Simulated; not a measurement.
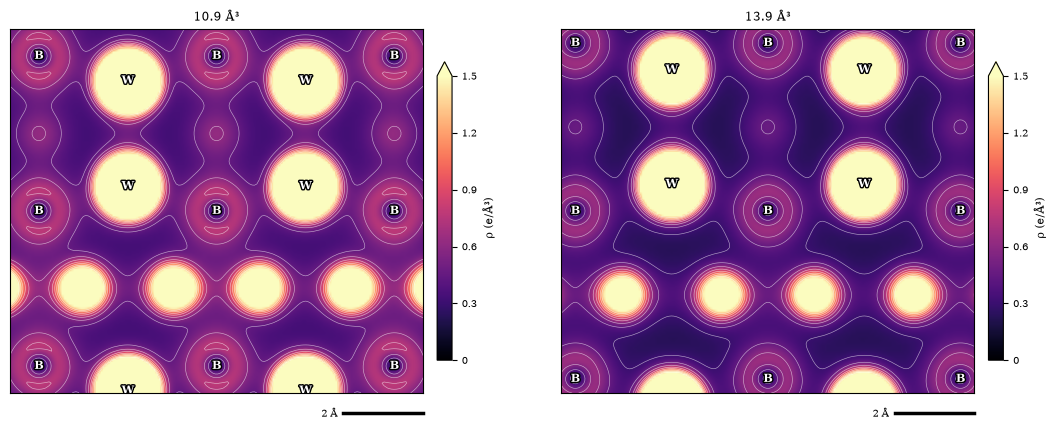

BW2. The valence charge density (pseudo) of cells scaled evenly to different volumes (given per atom above each panel), on the (110) plane of each (indices in the axes of the cell below), at one length scale and on one colour scale.

Computed with an electronic-structure code, DFT PBE, scalar-relativistic, plane waves, PAW.

The largest cell:

```cif
data_structure
_symmetry_space_group_name_H-M 'P 1'
_symmetry_Int_Tables_number 1
_cell_length_a 4.8240
_cell_length_b 4.8240
_cell_length_c 4.8240
_cell_angle_alpha 103.824
_cell_angle_beta 103.824
_cell_angle_gamma 121.475
_cell_volume 83.53
loop_
_atom_site_label
_atom_site_type_symbol
_atom_site_fract_x
_atom_site_fract_y
_atom_site_fract_z
_atom_site_occupancy
B1 B 0.25000 0.25000 0.00000 1
B2 B 0.75000 0.75000 0.00000 1
W1 W 0.67013 0.17013 0.84025 1
W2 W 0.17013 0.32987 0.50000 1
W3 W 0.32987 0.82987 0.15975 1
W4 W 0.82987 0.67013 0.50000 1
```

| volume (Å³/atom) | B–W contact in the plane (Å) | ρ at its midpoint (e/Å³) | pressure (GPa) | 
| --- | --- | --- | --- |
| 10.94 | 2.311 | 0.514 | 56.8 | 
| 12.93 | 2.443 | ? | ? | 
| 13.92 | 2.504 | 0.370 | −28.3 | 

Q: What values belong in the row with question marks?

A: Over the known rows ln ρ falls by 1.70 per Å of B–W distance (the line through the two), which gives 0.411 e/Å³ at 2.443 Å; the calculation gives 0.411 e/Å³. For the pressure, a straight line in volume between the neighbouring rows gives 0.0 GPa; the calculation gives −10.6, lower because pressure rises ever faster on compression.

Time and hardware: 3 timed runs behind this (PBE single point; inputs of 6 atoms) took 18 to 21 s of wall time each, on 4 threads of Arm Neoverse N1. Launch command: `dft run input.yaml --threads 4 --pin off --max-ram 8192MiB --backend cpu --events-out ev --progress --plain --runs-dir out`. The hosts were shared, and the program was a development build.
